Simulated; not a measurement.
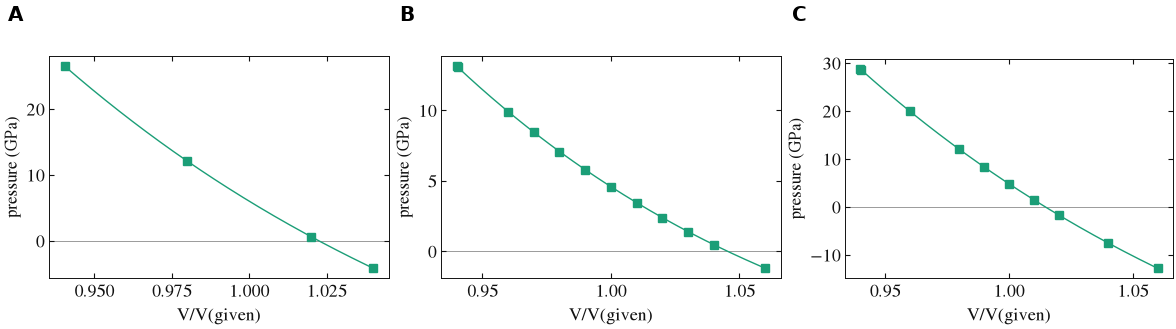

Each panel shows the pressure against V/V(given) for one of these solids: Ag, Fm-3m (No. 225), 17.1 Å³/atom; Rh, Fm-3m (No. 225), 13.8 Å³/atom; TaC, Fm-3m (No. 225), 11.0 Å³/atom.

Computed with an electronic-structure code: periodic Kohn-Sham DFT of a crystal at fixed atoms, scaled to the stated factor times the given cell; pressure positive in compression, energy less spherical unpolarised free atoms. Level: PBE.

Q: Which panel belongs to which solid?

A: A is Rh (pressure from −4.2 GPa to 26.5 GPa); B is Ag (pressure from −1.2 GPa to 13.1 GPa); C is TaC (pressure from −12.9 GPa to 28.7 GPa).

For TaC, limits of the calculation: no spin-orbit coupling on heavy atoms.

Run times: 26 timed runs behind this needed 1.3 to 22 s of wall time each (median 5.2 s), on one thread of various AMD EPYC, Arm Neoverse and Intel Xeon processors. The hosts were shared, and the program was a development build.
